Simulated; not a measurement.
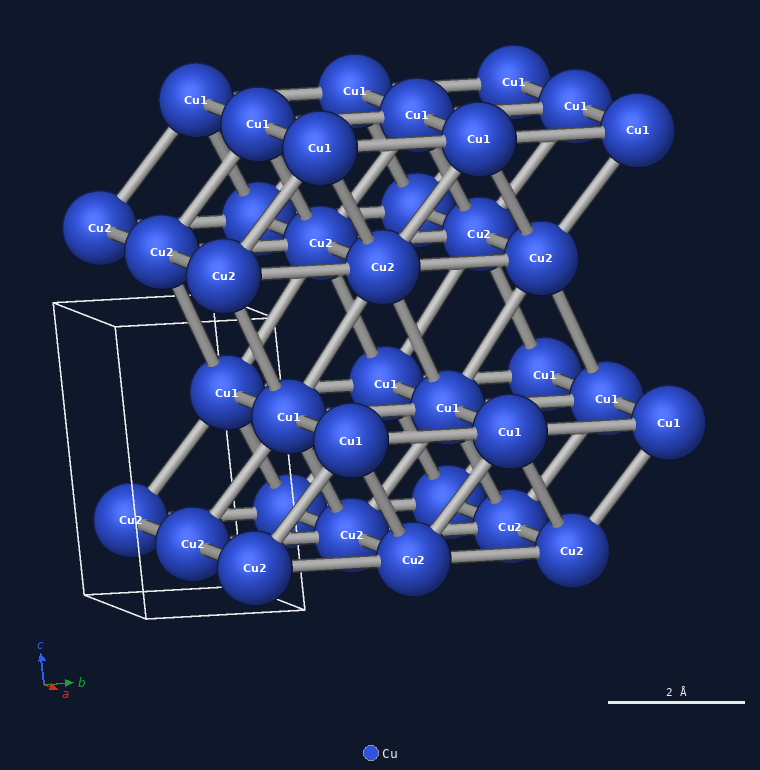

**Figure 1.** The structure (ball-and-stick view of the cell of the calculation, set on other vectors, repeated 3 × 3 × 2, seen slightly off an axis; atoms are numbered from 1 in the order of the input). An atom can appear more than once, as a periodic image.

## Cu: a failed or faulty run and its cure

System: Cu (P2₁/m, 2 atoms in the cell).
Method of run 1: DFT, PBE, plane waves, PAW, PAW set soft_1.

The structure derives from a Materials Project entry. Text and figures count atoms from 1; the logs count them from 0 in places.

**The input, run 1**
```yaml
crystal:
  lattice:
    - [1.2881869463, -4.1921214704, 0.0]
    - [1.2881869463, 4.1921214704, 0.0]
    - [0.0, 0.0, 2.5142119659]
  atoms:
    - { symbol: Cu, position: [0.0210080975, 0.7529377565, 0.25] }
    - { symbol: Cu, position: [0.9789919025, 0.2470622435, 0.75] }
basis:
  ecutwfc: "40 Ry/bohr"
kpoints:
  mp_grid: { grid: [18, 18, 18] }
hamiltonian:
  xc: pbe
  pseudopotentials: { kind: paw, paw: { folder: soft_1 } }
scf:
  occupations: { method: gaussian, width: 0.15 }
  max_iter: 60
output:
  forces: true
  eigenvalues: true
  stress: true
```

Command:
```bash
dft run input.yaml --threads 2 --pin off --max-ram 4096MiB --backend cpu --events-out ev --progress --plain --runs-dir out
```

Hardware: 2 threads of Arm Neoverse N1, 98 GiB of memory available, shared host.

**Output (run 1)**
```
Error: YAML parse error: error: line 10 column 12: unknown unit factor `Ry/bohr`
  --> <input>:10:12
   |
 8 |     - { symbol: Cu, position: [0.9789919025, 0.2470622435, 0.75] }
 9 | basis:
10 |   ecutwfc: "40 Ry/bohr"
   |            ^ unknown unit factor `Ry/bohr`
11 | kpoints:
12 |   mp_grid: { grid: [18, 18, 18] }
   |
```

Diagnose this run and give a change of the input that cures it.

This input holds a deliberate fault: a cutoff in the wrong unit (`basis.ecutwfc`). The program refused the input: “YAML parse error: error: line 10 column 12: unknown unit factor `Ry/bohr` --> <input>:10:12 | 8 | - { symbol: Cu, position: [0.9789919025, 0.2470622435, 0.75] } 9 | basis: 10 | ecutwfc: "40 Ry/bohr" | ^ unknown unit factor `Ry/bohr` 11 | kpoints: 12 | mp_grid: { grid: [18, 18, 18] } |”

A run of the same system that converges differs from this input as follows (lines with − go, lines with + come):
```diff
-  ecutwfc: "40 Ry/bohr"
+  ecutwfc: 520.0
-  max_iter: 60
```

**Output, shortened to warnings, some set-up lines, iterations and results (run 2)**
```
Basis set: ecut = 520 eV, 739 PW (Γ), exchange–correlation on 72×72×40 points (8 copies of the dense FFT grid, shifted against one another)
Symmetry: 4 space group operations
k-points: 1640 of 5832
Initial density: superposition of atomic densities (chi_scale 0.1, normalization cell)
[...]
SCF iter   1: F=—  HF=-13251.559129 eV  |F-HF|=—  |Δ(HF+E_count)|=         —  Δρ=2.42e-1  dr2=9.71e0  ethr=3.10e-3  ⟨swp⟩=3.8  Hψ=131931  notcnv=0
SCF iter   2: F=—  HF=-13250.343145 eV  |F-HF|=—  |Δ(HF+E_count)|=    1.22e0  Δρ=1.13e-1  dr2=2.37e0  ethr=3.10e-3  ⟨swp⟩=2.0  Hψ=73034  notcnv=0  defer=206
SCF iter   3: F=—  HF=-13249.979475 eV  |F-HF|=—  |Δ(HF+E_count)|=   3.64e-1  Δρ=4.13e-2  dr2=3.17e-1  ethr=3.10e-3  ⟨swp⟩=2.0  Hψ=54108  notcnv=0  defer=206
SCF iter   4: F=—  HF=-13249.920426 eV  |F-HF|=—  |Δ(HF+E_count)|=   5.90e-2  Δρ=3.55e-3  dr2=2.97e-3  ethr=8.35e-4  ⟨swp⟩=2.0  Hψ=57201  notcnv=0  defer=227
SCF iter   5: F=—  HF=-13249.922654 eV  |F-HF|=—  |Δ(HF+E_count)|=   2.23e-3  Δρ=2.01e-3  dr2=2.97e-3  ethr=7.82e-6  ⟨swp⟩=2.0  Hψ=64710  notcnv=0  defer=227
SCF iter   6: F=—  HF=-13249.921748 eV  |F-HF|=—  |Δ(HF+E_count)|=   9.06e-4  Δρ=7.75e-4  dr2=9.65e-5  ethr=7.82e-6  ⟨swp⟩=2.0  Hψ=52748  notcnv=0  defer=227
SCF iter   7: F=—  HF=-13249.921720 eV  |F-HF|=—  |Δ(HF+E_count)|=   2.74e-5  Δρ=3.98e-5  dr2=1.48e-7  ethr=2.54e-7  ⟨swp⟩=2.1  Hψ=50514  notcnv=0  defer=227
SCF iter   8: F=-13249.921721 eV  HF=-13249.921721 eV  |F-HF|=2.81e-8  |Δ(HF+E_count)|=   8.36e-7  Δρ=1.91e-5  dr2=5.56e-8  ethr=2.63e-10  ⟨swp⟩=5.7  Hψ=167676  notcnv=0
SCF 1 converged in 8 iterations: F = -13249.921721 eV  dr2 = 5.56e-8
SCF converged after 8 iterations
Free energy (F): -13249.921721 eV
Harris-Foulkes:  -13249.921721 eV  (|F-HF|=2.81e-8)
Internal energy: -13249.914692 eV  (E = F + TS)
E sigma→0 (E₀):  -13249.918207 eV
Entropy (-TS):   -0.007029 eV (-3.514 meV/atom)
Fermi energy:    13.601854 eV
--- Per-component energies (eV) ---
  E_band       = -828.535249
  E_kinetic    = 520.572645
  E_local      = -9655.588300  (includes V_loc(G=0)·N_el)
  E_nonlocal   = 1786.857353
  E_hartree    = 4094.024518
  E_xc         = -135.985139
  E_vxc        = -175.462174  (∫ρ·V_xc dr)
  E_paw        = -3635.354531  (= ΣΔE_a)
  E_vpaw       = -1492.994723  (= ΣTr[D̂ρ^β])
  E_aug_tail   = 0.000727  (compensation charges beyond the density's cutoff)
  E_ewald      = -6224.441965
  E_smearing   = -0.007029  (= −TS)
  E_closure    = -0.000000  (closes the sum)
  Σ components = -13249.921721   (vs F -13249.921721, Δ=0.00e0)
--- Forces (eV/Å), atoms counted from 1 ---
  atom   1  Cu     0.30606326     0.69504347     0.00000000
  atom   2  Cu    -0.30606326    -0.69504347     0.00000000
  max |Σ_I F_I| component: 5.55e-17 eV/Å
--- Stress (GPa, compression-positive) ---
      -10.436511       6.509022       0.000000
        6.509022      -4.864341       0.000000
        0.000000       0.000000      -2.642284
  P = ⅓ Tr σ = -5.9810 GPa (-59.810 kbar)
```

**The two runs side by side**

```csv
quantity,run 1,run 2
outcome,refused,converged
free energy per atom (eV),–,−6624.9609
gap on the mesh (eV),–,0.00
pressure (GPa),–,−5.98
volume per atom (Å³),–,13.58
largest force (eV/Å),–,0.759
SCF iterations,–,8
irreducible k-points,–,1640
plane waves at Γ,–,739
```
